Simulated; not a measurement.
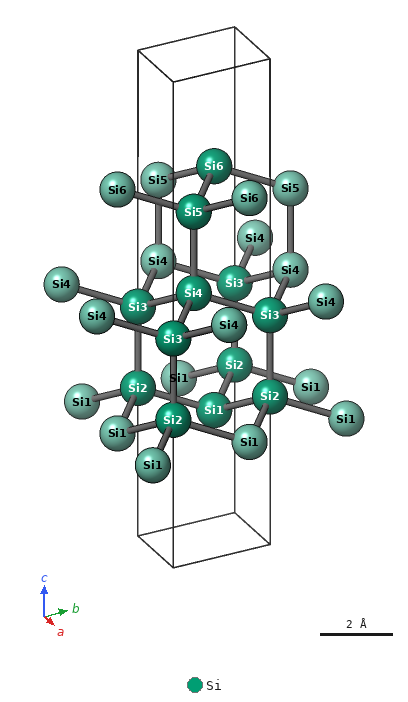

The input geometry (ball-and-stick view of the cell of the calculation, with the vacuum cut short, seen slightly off an axis; neighbours outside the cell are drawn fainter; atoms are numbered from 1 in the order of the input). An atom can appear more than once, as a periodic image. Near neighbours in the periodic cell (some may lie outside the picture): Si has 3 Si at 2.35 Å; Si has 4 Si at 2.35 Å.

**Geometry relaxation of Si (part 1 of 2)**

Si (slab, 6 atoms in the cell), computed with DFT PBEsol, scalar-relativistic, plane waves, PAW, no spin polarisation.

The structure derives from an entry of the Crystallography Open Database. The input holds or restrains some coordinates. It belongs to a series of runs on one base structure; here: clean slab, lower half held. Figures and captions count atoms from 1; the log counts them from 0 in places.

**The input**
```yaml
crystal:
  lattice:
    - [3.8417168278, 0.0, 0.0]
    - [-1.9208584139, 3.327024367, 0.0]
    - [0.0, 0.0, 24.0576844733]
  atoms:
    - { symbol: Si, position: [0.3333333333, 0.6666666667, 0.3533174612] }
    - { symbol: Si, position: [0.0, 0.0, 0.3859135809] }
    - { symbol: Si, position: [0.0, 0.0, 0.4837019401] }
    - { symbol: Si, position: [0.6666666667, 0.3333333333, 0.5162980599] }
    - { symbol: Si, position: [0.6666666667, 0.3333333333, 0.6140864191] }
    - { symbol: Si, position: [0.3333333333, 0.6666666667, 0.6466825388] }
basis:
  ecutwfc: 420
kpoints:
  mp_grid: { grid: [9, 9, 1] }
hamiltonian:
  xc: pbesol
scf:
  occupations: { method: gaussian, width: 0.05 }
output:
  forces: true
  eigenvalues: true
  write_density: true
  write_potential: true
  elf: true
  volumetric_format: npy
relax:
  adjacent_minimum: "off"
  f_tol: 0.03
  max_steps: 70
  constraints: [{ sites: [0, 1, 2] }]
efield:
  axis: 3
  dipole_correction: true
  ramp_width: 0.04
```

Run as:
```bash
dft run input.yaml --threads 1 --pin off --max-ram 2560MiB --backend cpu --events-out ev --progress --plain --runs-dir out
```

**What the program printed**
```
Engine: dft, x86_64-unknown-linux-gnu
Pseudopotentials: kind: paw
Pseudopotential: Si, paw, valence charge 4, recommended cutoff 420 eV (normal), Si.paw
Functional definition: PBEsol
  exchange = pbesol_x
  correlation = pbesol_c
Crystal: 6 atoms, lattice volume = 307.493 Å³
Basis set: ecut = 420 eV, 5973 PW (Γ), exchange–correlation on 54×54×324 points (8 copies of the dense FFT grid, shifted against one another)
Bands: 18, of which v1, the nominal top of the filled ones, is band 12 counted from 1 (11 counted from 0)
Symmetry: 6 space group operations
k-points: 12 of 81 (time reversal used)
Non-local potential: Si, projectors of the file, l = 0: 2, l = 1: 2, l = 2: 2
PAW form: soft (Blöchl's): semilocal exchange-correlation on the pseudo side does not see the compensation charge
PAW frozen core: Si, regenerated for the run's functional, and the local potential with it (the file was generated under x = pbe(κ = 0.804, μ = 0.2195149727645171), c = pbe(β = 0.06672455060314922))
PAW one-centre angular grid: Si, 110 points (default); XC on 64 Gauss nodes
Initial density: superposition of atomic densities (neutral atoms: chi_scale 0, normalization atom), corrected by the library's trained network
Initial wavefunctions: pseudopotential atomic-orbital guess
Functional: x = pbesol(κ = 0.804, μ = 0.12345679012345678), c = pbesol(β = 0.046)
SCF iter   1: F=—  HF=-3726.370551 eV  |F-HF|=—  |Δ(HF+E_count)|=         —  Δρ=2.92e-3  dr2=6.72e-2  ethr=1.77e-3  p=0.000 e·Å  D=9.63e-14 V/Å  ΔV_dip=-0.00 eV  dr2_dipole=1.08e-6  V_vac-E_F(+/−)=4.99/4.99 eV  ⟨swp⟩=9.3  Hψ=1693  notcnv=0
efield: sawtooth ramp at fractional position 0.9800 (placed from the atoms, in the widest stretch of the axis that holds none; the zero of the levels goes with the place), width 0.0400; the density the first Hamiltonian is built on has a dipole p = 0.000 e·Å; the dipole correction subtracts the counter field D = 9.63e-14 V/Å, which shifts the + side's vacuum level by -0.00 eV against the − side's; the planar-averaged density in the ramp window peaks in size at 1.6e-5 e/Å³
preconditioner: auto → LDOS  [metal: Δε(μ)=0.028 eV  Ē_g=7.327 eV  σ=0.050 eV  W_gap=0.31  n_scr=12 (ndim 8)  ℏωp=10.4 eV  f_vac=0.525  D(μ)=4.09/eV (n_scr^D=10)  β→1.0]
SCF iter   2: F=—  HF=-3726.358395 eV  |F-HF|=—  |Δ(HF+E_count)|=   1.22e-2  Δρ=1.32e-3  dr2=1.83e-2  ethr=2.80e-4  p=-0.000 e·Å  D=-1.20e-5 V/Å  ΔV_dip=0.00 eV  dr2_dipole=2.12e-6  V_vac-E_F(+/−)=4.95/4.95 eV  ⟨swp⟩=3.0  Hψ=505  notcnv=0  defer=17
SCF iter   3: F=—  HF=-3726.356622 eV  |F-HF|=—  |Δ(HF+E_count)|=   1.77e-3  Δρ=6.14e-4  dr2=4.96e-3  ethr=7.61e-5  p=0.000 e·Å  D=5.09e-6 V/Å  ΔV_dip=-0.00 eV  dr2_dipole=5.00e-9  V_vac-E_F(+/−)=4.94/4.94 eV  ⟨swp⟩=2.5  Hψ=352  notcnv=0  defer=17
SCF iter   4: F=—  HF=-3726.356064 eV  |F-HF|=—  |Δ(HF+E_count)|=   5.57e-4  Δρ=2.64e-4  dr2=1.26e-3  ethr=2.06e-5  p=0.000 e·Å  D=3.53e-6 V/Å  ΔV_dip=-0.00 eV  dr2_dipole=9.81e-8  V_vac-E_F(+/−)=4.92/4.92 eV  ⟨swp⟩=1.7  Hψ=245  notcnv=0  defer=17
SCF iter   5: F=—  HF=-3726.355910 eV  |F-HF|=—  |Δ(HF+E_count)|=   1.55e-4  Δρ=6.01e-5  dr2=4.18e-5  ethr=5.26e-6  p=-0.000 e·Å  D=-4.25e-7 V/Å  ΔV_dip=0.00 eV  dr2_dipole=2.72e-11  V_vac-E_F(+/−)=4.91/4.91 eV  ⟨swp⟩=2.2  Hψ=242  notcnv=0  defer=17
SCF iter   6: F=-3726.355906 eV  HF=-3726.355908 eV  |F-HF|=2.16e-6  |Δ(HF+E_count)|=   1.78e-6  Δρ=1.40e-5  dr2=2.87e-6  ethr=9.38e-8  p=0.000 e·Å  D=2.44e-7 V/Å  ΔV_dip=-0.00 eV  dr2_dipole=5.53e-10  V_vac-E_F(+/−)=4.91/4.91 eV  ⟨swp⟩=20.1  Hψ=2456  notcnv=0
SCF 1 converged in 6 iterations: F = -3726.355906 eV  dr2 = 2.87e-6
  Residual-converged pass: ⟨swp⟩=1.0  Hψ=264  notcnv=0  max |occ|·‖R‖ = 7.0e-9 eV (tolerance 1.0e-8 eV)  dr2=2.87e-6  dr2_onsite=1.18e-8  max |Δocc| = 8.4e-10
  greatest PAW one-centre occupation: 0.666 electrons in one spin orbital (limit 2), on the Si atom at site 5 (counted from 0), in its partial waves of l = 0
relax step   1: F+E_penalty+E_count = -3726.35590568 eV  Δ(F+E_penalty+E_count) = +0.000e0 eV  max|allowed force component| = 7.673e-1 eV/Å  Δτ_max = 0.0000 Å  (6 SCF iters, dr2 threshold 2.25e-5 eV, accepted)
Initial density: handed on by an earlier stage of this run
Initial wavefunctions: those handed on with the density
iter 1 solved again at ethr=1.96e-3 eV; its pass at ethr=3.10e-3 eV (dr2=4.71e-1 eV) is discarded
SCF iter   1: F=—  HF=-3726.394196 eV  |F-HF|=—  |Δ(HF+E_count)|=         —  Δρ=2.39e-3  dr2=4.33e-1  ethr=1.96e-3  p=0.000 e·Å  D=2.44e-7 V/Å  ΔV_dip=-0.00 eV  dr2_dipole=2.39e-1  V_vac-E_F(+/−)=4.87/4.87 eV  ⟨swp⟩=1.0  Hψ=812  notcnv=0  defer=16
efield: sawtooth ramp at fractional position 0.9800 (handed on by an earlier solve), width 0.0400; the density the first Hamiltonian is built on has a dipole p = 0.000 e·Å; the dipole correction subtracts the counter field D = 2.44e-7 V/Å, which shifts the + side's vacuum level by -0.00 eV against the − side's; the planar-averaged density in the ramp window peaks in size at 1.4e-8 e/Å³
preconditioner: auto → LDOS  [metal: Δε(μ)=0.071 eV  Ē_g=7.359 eV  σ=0.050 eV  W_gap=0.48  n_scr=12 (ndim 8)  ℏωp=10.4 eV  f_vac=0.529  D(μ)=4.59/eV (n_scr^D=12)  β→1.0]
SCF iter   2: F=—  HF=-3726.387782 eV  |F-HF|=—  |Δ(HF+E_count)|=   6.41e-3  Δρ=8.33e-4  dr2=4.55e-2  ethr=1.81e-3  p=0.010 e·Å  D=6.06e-3 V/Å  ΔV_dip=-0.15 eV  dr2_dipole=2.54e-2  V_vac-E_F(+/−)=4.80/4.94 eV  ⟨swp⟩=1.0  Hψ=200  notcnv=0  defer=16
SCF iter   3: F=—  HF=-3726.387055 eV  |F-HF|=—  |Δ(HF+E_count)|=   7.28e-4  Δρ=7.52e-5  dr2=4.54e-5  ethr=1.90e-4  p=0.007 e·Å  D=4.18e-3 V/Å  ΔV_dip=-0.10 eV  dr2_dipole=1.05e-5  V_vac-E_F(+/−)=4.83/4.93 eV  ⟨swp⟩=1.2  Hψ=203  notcnv=0  defer=16
SCF iter   4: F=—  HF=-3726.386996 eV  |F-HF|=—  |Δ(HF+E_count)|=   5.87e-5  Δρ=3.19e-5  dr2=8.38e-6  ethr=1.53e-7  p=0.007 e·Å  D=3.96e-3 V/Å  ΔV_dip=-0.10 eV  dr2_dipole=5.39e-8  V_vac-E_F(+/−)=4.83/4.93 eV  ⟨swp⟩=23.6  Hψ=2797  notcnv=0
SCF iter   5: F=-3726.386994 eV  HF=-3726.386996 eV  |F-HF|=1.45e-6  |Δ(HF+E_count)|=   2.90e-7  Δρ=1.52e-5  dr2=2.36e-6  ethr=3.49e-8  p=0.007 e·Å  D=3.88e-3 V/Å  ΔV_dip=-0.09 eV  dr2_dipole=1.26e-9  V_vac-E_F(+/−)=4.83/4.93 eV  ⟨swp⟩=11.6  Hψ=1980  notcnv=0
SCF 2 converged in 5 iterations: F = -3726.386994 eV  dr2 = 2.36e-6
  greatest PAW one-centre occupation: 0.666 electrons in one spin orbital (limit 2), on the Si atom at site 0 (counted from 0), in its partial waves of l = 0
relax step   2: F+E_penalty+E_count = -3726.38699414 eV  Δ(F+E_penalty+E_count) = -3.109e-2 eV  max|allowed force component| = 3.100e-1 eV/Å  Δτ_max = 0.0657 Å  (5 SCF iters, dr2 threshold 3.68e-5 eV, accepted)
iter 1 solved again at ethr=3.01e-4 eV; its pass at ethr=3.10e-3 eV (dr2=7.22e-2 eV) is discarded
SCF iter   1: F=—  HF=-3726.393608 eV  |F-HF|=—  |Δ(HF+E_count)|=         —  Δρ=1.09e-3  dr2=6.69e-2  ethr=3.01e-4  p=0.007 e·Å  D=3.88e-3 V/Å  ΔV_dip=-0.09 eV  dr2_dipole=3.38e-2  V_vac-E_F(+/−)=4.82/4.91 eV  ⟨swp⟩=1.0  Hψ=770  notcnv=0  defer=16
efield: sawtooth ramp at fractional position 0.9800 (handed on by an earlier solve), width 0.0400; the density the first Hamiltonian is built on has a dipole p = 0.007 e·Å; the dipole correction subtracts the counter field D = 3.88e-3 V/Å, which shifts the + side's vacuum level by -0.09 eV against the − side's; the planar-averaged density in the ramp window peaks in size at 5.8e-8 e/Å³
preconditioner: auto → LDOS  [metal: Δε(μ)=0.021 eV  Ē_g=7.355 eV  σ=0.050 eV  W_gap=0.24  n_scr=12 (ndim 8)  ℏωp=10.4 eV  f_vac=0.529  D(μ)=4.95/eV (n_scr^D=12)  β→1.0]
SCF iter   2: F=—  HF=-3726.392137 eV  |F-HF|=—  |Δ(HF+E_count)|=   1.47e-3  Δρ=2.57e-4  dr2=1.23e-3  ethr=2.79e-4  p=0.010 e·Å  D=6.05e-3 V/Å  ΔV_dip=-0.15 eV  dr2_dipole=5.42e-4  V_vac-E_F(+/−)=4.79/4.94 eV  ⟨swp⟩=1.0  Hψ=200  notcnv=0  defer=16
SCF iter   3: F=—  HF=-3726.392109 eV  |F-HF|=—  |Δ(HF+E_count)|=   2.76e-5  Δρ=8.59e-5  dr2=1.76e-4  ethr=5.13e-6  p=0.010 e·Å  D=5.69e-3 V/Å  ΔV_dip=-0.14 eV  dr2_dipole=4.97e-5  V_vac-E_F(+/−)=4.80/4.94 eV  ⟨swp⟩=1.8  Hψ=258  notcnv=0  defer=16
SCF iter   4: F=—  HF=-3726.392097 eV  |F-HF|=—  |Δ(HF+E_count)|=   1.18e-5  Δρ=4.27e-5  dr2=3.51e-5  ethr=7.32e-7  p=0.009 e·Å  D=5.58e-3 V/Å  ΔV_dip=-0.13 eV  dr2_dipole=1.26e-6  V_vac-E_F(+/−)=4.80/4.94 eV  ⟨swp⟩=1.8  Hψ=245  notcnv=0  defer=16
SCF iter   5: F=-3726.392093 eV  HF=-3726.392095 eV  |F-HF|=1.20e-6  |Δ(HF+E_count)|=   2.78e-6  Δρ=9.53e-6  dr2=1.67e-6  ethr=2.50e-8  p=0.009 e·Å  D=5.50e-3 V/Å  ΔV_dip=-0.13 eV  dr2_dipole=1.84e-8  V_vac-E_F(+/−)=4.81/4.94 eV  ⟨swp⟩=18.4  Hψ=2342  notcnv=0
SCF 3 converged in 5 iterations: F = -3726.392093 eV  dr2 = 1.67e-6
relax step   3: F+E_penalty+E_count = -3726.39209332 eV  Δ(F+E_penalty+E_count) = -5.099e-3 eV  max|allowed force component| = 1.804e-2 eV/Å  Δτ_max = 0.0293 Å  (5 SCF iters, dr2 threshold 6.01e-6 eV, accepted)
iter 1 solved again at ethr=6.81e-9 eV; its pass at ethr=3.10e-3 eV (dr2=1.63e-6 eV) is discarded
SCF iter   1: F=—  HF=-3726.392135 eV  |F-HF|=—  |Δ(HF+E_count)|=         —  Δρ=9.47e-6  dr2=1.63e-6  ethr=6.81e-9  p=0.009 e·Å  D=5.50e-3 V/Å  ΔV_dip=-0.13 eV  dr2_dipole=2.75e-8  V_vac-E_F(+/−)=4.81/4.94 eV  ⟨swp⟩=1.0  Hψ=720  notcnv=0
efield: sawtooth ramp at fractional position 0.9800 (handed on by an earlier solve), width 0.0400; the density the first Hamiltonian is built on has a dipole p = 0.009 e·Å; the dipole correction subtracts the counter field D = 5.50e-3 V/Å, which shifts the + side's vacuum level by -0.13 eV against the − side's; the planar-averaged density in the ramp window peaks in size at 7.0e-8 e/Å³
preconditioner: auto → LDOS  [metal: Δε(μ)=0.028 eV  Ē_g=7.355 eV  σ=0.050 eV  W_gap=0.31  n_scr=12 (ndim 8)  ℏωp=10.4 eV  f_vac=0.528  D(μ)=4.88/eV (n_scr^D=12)  β→1.0]
SCF iter   2: F=—  HF=-3726.392095 eV  |F-HF|=—  |Δ(HF+E_count)|=   4.03e-5  Δρ=5.38e-6  dr2=5.74e-7  ethr=6.79e-9  p=0.009 e·Å  D=5.51e-3 V/Å  ΔV_dip=-0.13 eV  dr2_dipole=1.20e-9  V_vac-E_F(+/−)=4.81/4.94 eV  ⟨swp⟩=2.0  Hψ=314  notcnv=0
SCF iter   3: F=—  HF=-3726.392095 eV  |F-HF|=—  |Δ(HF+E_count)|=   8.85e-9  Δρ=3.43e-6  dr2=1.83e-7  ethr=2.39e-9  p=0.009 e·Å  D=5.51e-3 V/Å  ΔV_dip=-0.13 eV  dr2_dipole=1.26e-8  V_vac-E_F(+/−)=4.81/4.94 eV  ⟨swp⟩=2.7  Hψ=295  notcnv=0
SCF iter   4: F=-3726.392095 eV  HF=-3726.392095 eV  |F-HF|=1.48e-9  |Δ(HF+E_count)|=   8.93e-9  Δρ=8.53e-7  dr2=1.08e-8  ethr=4.17e-10  p=0.009 e·Å  D=5.51e-3 V/Å  ΔV_dip=-0.13 eV  dr2_dipole=4.32e-9  V_vac-E_F(+/−)=4.81/4.94 eV  ⟨swp⟩=11.6  Hψ=1572  notcnv=0
SCF 4 converged in 4 iterations: F = -3726.392095 eV  dr2 = 1.08e-8
relax step   4: F+E_penalty+E_count = -3726.39209456 eV  Δ(F+E_penalty+E_count) = -1.242e-6 eV  max|allowed force component| = 1.820e-2 eV/Å  Δτ_max = 0.0000 Å  (4 SCF iters, accepted)
```

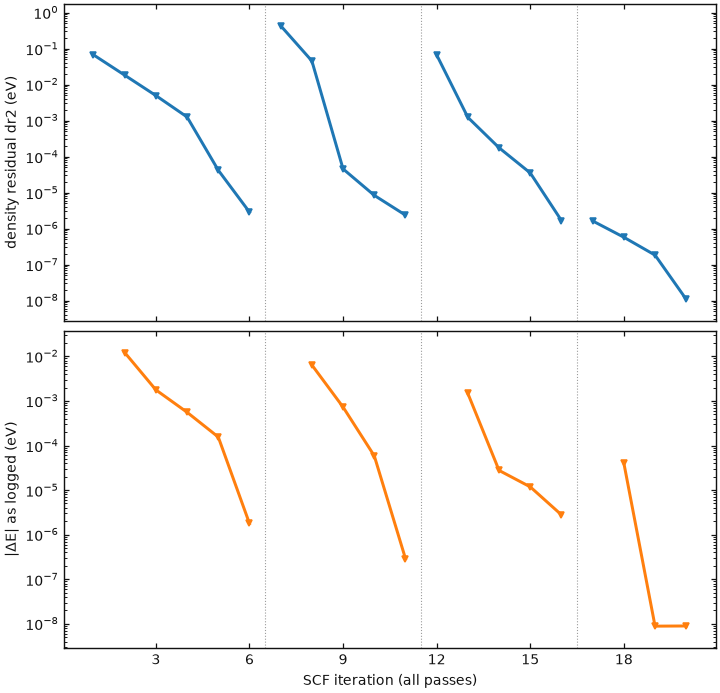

Convergence of the self-consistent field: density residual dr2 and size of the energy change against the SCF iteration. The dotted lines part the SCF passes of the relaxation: geometry steps, rejected trials and re-solves on a re-selected basis. The passes take 6, 5, 5 and 4 iterations.

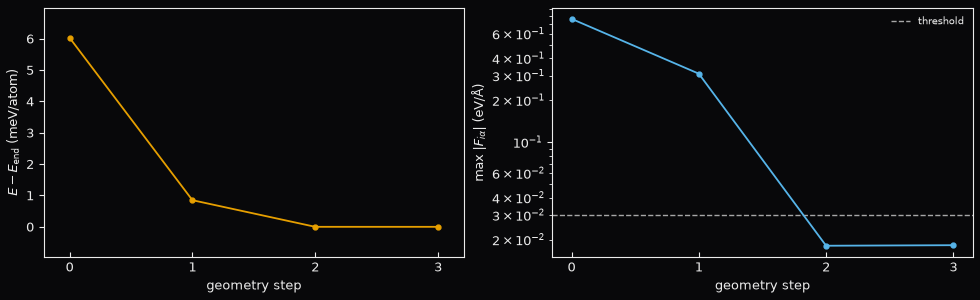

Progress of the restrained relaxation, step by step (the first geometry is step 0 here and step 1 in the log).

Run time: a run of the PBEsol relaxation behind this (6 atoms in its input) took 26 s (wall time) on one thread of Intel Xeon Platinum 8375C (Ice Lake), with a peak memory of 0.48 GiB. The host was shared with other jobs. The program was a development build.
